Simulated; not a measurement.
A series of calculations on W

### Relaxation

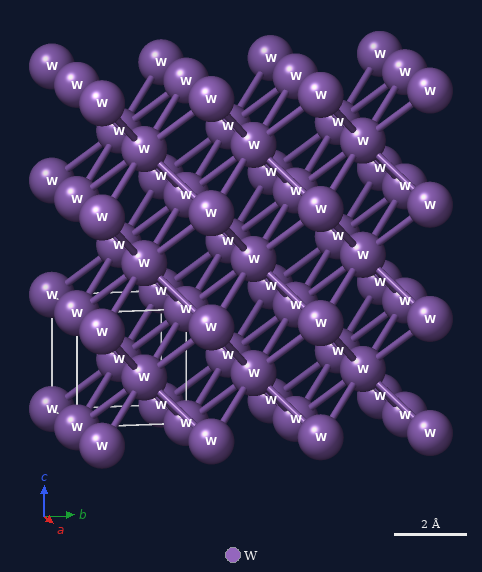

This is the input geometry for a relaxation of a crystal of W (set up in I4/mmm). Style: ball-and-stick. Shown: the cell of the calculation, repeated 2 × 3 × 3 with one cell outlined, slightly off an axis.

Case: biaxial strain in the a-b plane of -2.0 %; c and atoms relaxed.

These are results of DFT PBE, scalar-relativistic, plane waves, PAW, not measurements.

Input file:
```yaml
crystal:
  lattice:
    - [3.119891891, 0.0, 0.0]
    - [0.0, 3.119891891, 0.0]
    - [0.0, 0.0, 3.221765912]
  atoms:
    - { symbol: W, position: [0.0, 0.0, 0.0] }
    - { symbol: W, position: [0.5, 0.5, 0.5] }
basis:
  ecutwfc: 420
kpoints:
  mp_grid: { grid: [16, 16, 16] }
hamiltonian:
  xc: pbe
scf:
  occupations: { method: gaussian, width: 0.1 }
output:
  forces: true
  stress: true
  eigenvalues: true
relax:
  adjacent_minimum: "off"
  f_tol: 0.008
  max_steps: 40
  cell: { stress_tol: 0.015, fix: [a, b, gamma] }
```

Command:
```bash
dft run input.yaml --threads 1 --pin off --max-ram 2560MiB --backend cpu --events-out ev --progress --plain --runs-dir out
```

What does the optimiser find from here?

After 2 accepted moves (4 points after the start) the energy has fallen by 0.7 meV per atom. All forces vanish by symmetry, so only the cell relaxes. The pressure goes from 9.34 to 7.60 GPa. The line search rejected the trial step at point 1 of the run, counted from 0. The SCF was repeated once at an unchanged geometry on a basis and grid sized afresh for the cell, which shifted the energy by less than 0.05 meV per atom at most. No atom moves by more than 0.005 Å relative to the cell. The drawn cell changes as follows: a = b unchanged at 3.120 Å, c 3.222 → 3.239 Å (+0.5 %); the volume changes by +0.5 %. Some distances before and after: W1–W1 3.222 → 3.239 Å, W1–W2 2.732 → 2.737 Å. The space group stays I4/mmm (No. 139). Cost: 29 s on 1 thread of Intel(R) Xeon(R) 6975P-C (Granite Rapids), with other jobs on the host, peak memory 0.53 GiB.

History of the run:

| step | E − E(0), meV/atom | pressure, GPa | volume, Å³/atom | note |
| --- | --- | --- | --- | --- |
| 0 | 0.00 | 9.34 | 15.680 |  |
| 1 | 4.47 | 3.18 | 15.990 | rejected |
| 2 | -0.67 | 7.51 | 15.768 |  |
| 3 | -0.67 | 7.61 | 15.763 |  |
| 4 | -0.72 | 7.60 | 15.763 | same geometry, new basis |

### Relaxation

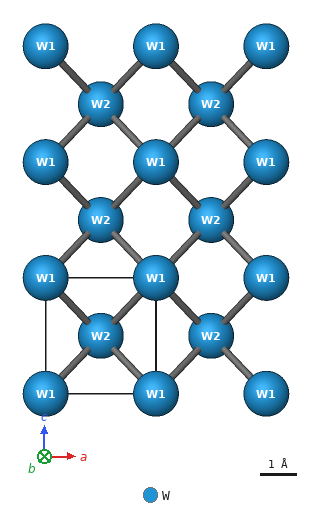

A crystal of W (set up in I4/mmm), before the relaxation. A ball-and-stick model of the cell of the calculation, repeated 2 × 1 × 3 with one cell outlined, seen along the b axis.

Case: biaxial strain in the a-b plane of -3.0 %; c and atoms relaxed.

These are results of DFT PBE, scalar-relativistic, plane waves, PAW, not measurements.

Input file:
```yaml
crystal:
  lattice:
    - [3.0880562595, 0.0, 0.0]
    - [0.0, 3.0880562595, 0.0]
    - [0.0, 0.0, 3.2408672909]
  atoms:
    - { symbol: W, position: [0.0, 0.0, 0.0] }
    - { symbol: W, position: [0.5, 0.5, 0.5] }
basis:
  ecutwfc: 420
kpoints:
  mp_grid: { grid: [16, 16, 16] }
hamiltonian:
  xc: pbe
scf:
  occupations: { method: gaussian, width: 0.1 }
output:
  forces: true
  stress: true
  eigenvalues: true
relax:
  adjacent_minimum: "off"
  f_tol: 0.008
  max_steps: 40
  cell: { stress_tol: 0.015, fix: [a, b, gamma] }
```

Run as
```bash
dft run input.yaml --threads 1 --pin off --max-ram 2560MiB --backend cpu --events-out ev --progress --plain --runs-dir out
```

### Predict the outcome.

After 2 accepted moves (4 points after the start) the energy has fallen by 1.7 meV per atom. All forces vanish by symmetry, so only the cell relaxes. Pressure: 14.66 GPa at the start and 11.85 GPa at the end. The line search rejected the trial step at point 1 of the run, counted from 0. At 1 point the geometry stayed and the basis and grid were re-selected for the new cell (energy shift of 0.1 meV per atom at most each time). No atom moves by more than 0.005 Å relative to the cell. Cell: a = b unchanged at 3.088 Å, c 3.241 → 3.268 Å (+0.8 %). Volume +0.8 %. Among the contacts that change: W1–W2 2.719 → 2.727 Å. The space group stays I4/mmm (No. 139). Cost: 29 s on 1 thread of Intel(R) Xeon(R) 6975P-C (Granite Rapids), with other jobs on the host, peak memory 0.54 GiB.

After the run, drawn alike:

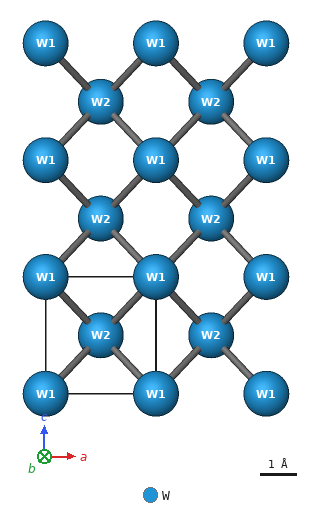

### A change

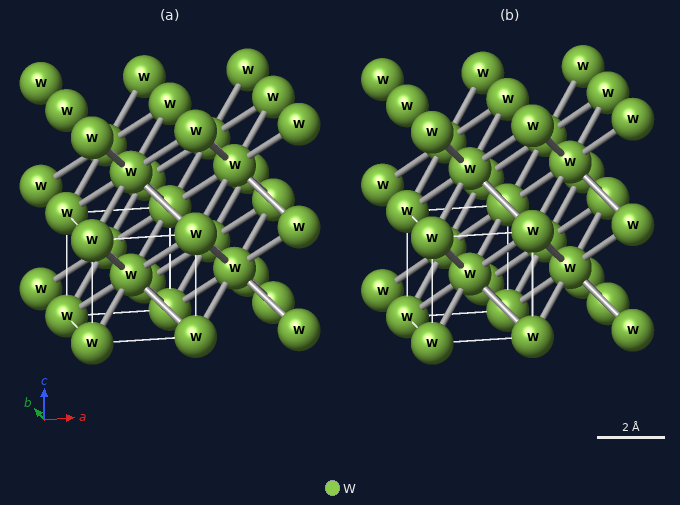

Left: crystalline W (set up in Im-3m). Right: the same structure after one change, at the same scale. Style: ball-and-stick. Shown: the cell of the calculation, repeated 2 × 2 × 2 with one cell outlined, slightly off an axis.

Method: DFT PBE, scalar-relativistic, plane waves, PAW. Settings: plane-wave cutoff 420 eV; k-point mesh 16 × 16 × 16; occupations gaussian; smearing width 0.1 eV; no spin polarisation.

### What distinguishes the right structure from the left one?

Biaxial strain in the a–b plane, −3.0 %, is applied. The c axis and the atoms are relaxed.

### How do the computed properties respond?

The energy rises by 50.8 meV per atom. The pressure goes from 0.0 to 11.9 GPa. The principal stresses (compression positive) are 0.0 GPa along c and 17.8 GPa across it. The volume changes by −3.4 %, with a = b 3.184 → 3.088 Å (−3.0 %), c 3.184 → 3.268 Å (+2.7 %). The atoms keep their places relative to the cell (all moves are under 0.005 Å). Among the bonded contacts that change: W–W 2.757 → 2.727 Å. The space group (tolerance 0.01 Å) goes from Im-3m (No. 229) to I4/mmm (No. 139).
